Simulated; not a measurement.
```xyz
24
Lattice="16.2492 0.0000 0.0000 0.0000 2.7082 0.0000 0.0000 0.0000 19.6600" Properties=species:S:1:pos:R:3 pbc="T T T"
Rh    0.0000    0.0000    1.5001
Rh    1.3540    1.3541    3.4149
Rh    2.7083    0.0000    1.5001
Rh    4.0623    1.3541    3.4149
Rh    5.4164    0.0000    1.5001
Rh    6.7706    1.3541    3.4149
Rh    8.1246    0.0000    1.5001
Rh    9.4787    1.3541    3.4149
Rh   10.8329    0.0000    1.5001
Rh   12.1869    1.3541    3.4149
Rh   13.5410    0.0000    1.5001
Rh   14.8952    1.3541    3.4149
Rh    0.0000    0.0000    5.3292
Rh    1.3540    1.3541    7.1745
Rh    2.7083    0.0000    5.3292
Rh    4.0623    1.3541    7.1745
Rh    5.4164    0.0000    5.3292
Rh    6.7706    1.3541    7.1745
Rh    8.1246    0.0000    5.3292
Rh    9.4787    1.3541    7.1745
Rh   10.8329    0.0000    5.3292
Rh   12.1869    1.3541    7.1745
Rh   13.5410    0.0000    5.3292
Rh   14.8952    1.3541    7.1745
```

Relaxed with some atoms or directions held in place (force components of up to 0.5 eV/Å remain); computed without spin polarisation.

Level of theory: DFT PBE, scalar-relativistic, plane waves, PAW.

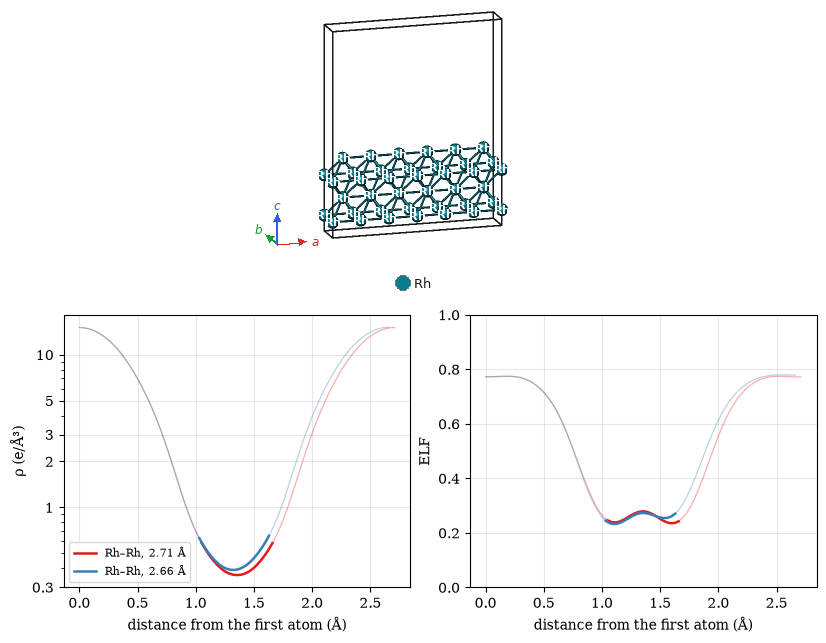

Rh (slab). Valence charge density (pseudo) and electron localisation function along straight lines between neighbouring atoms. Thin, pale parts lie inside the atomic spheres. The structure is drawn too.

The density is the valence pseudo-density of a PAW calculation; it isn't the true density close to the nuclei.

Question: What can be read from the curves?

Answer: Rh–Rh (2.71 Å): ρ is about 0.36 e/Å³ halfway; the ELF is about 0.30 at the midpoint; no localised pair shows between them.
Rh–Rh (2.66 Å): ρ at the midpoint is about 0.39 e/Å³; the ELF is about 0.25 at the midpoint: no localised pair shows between them.

Time and hardware: a run of the PBE relaxation behind this (24 atoms in its input) took 11 min of wall time on 4 threads of Intel Xeon at 2.5 GHz (Skylake/Cascade Lake), with a peak memory of 4.8 GiB. Command: `dft run input.yaml --threads 4 --pin off --max-ram 11264MiB --backend cpu --events-out ev --progress --plain --runs-dir out`. The host was shared with other jobs. The program was a development build.
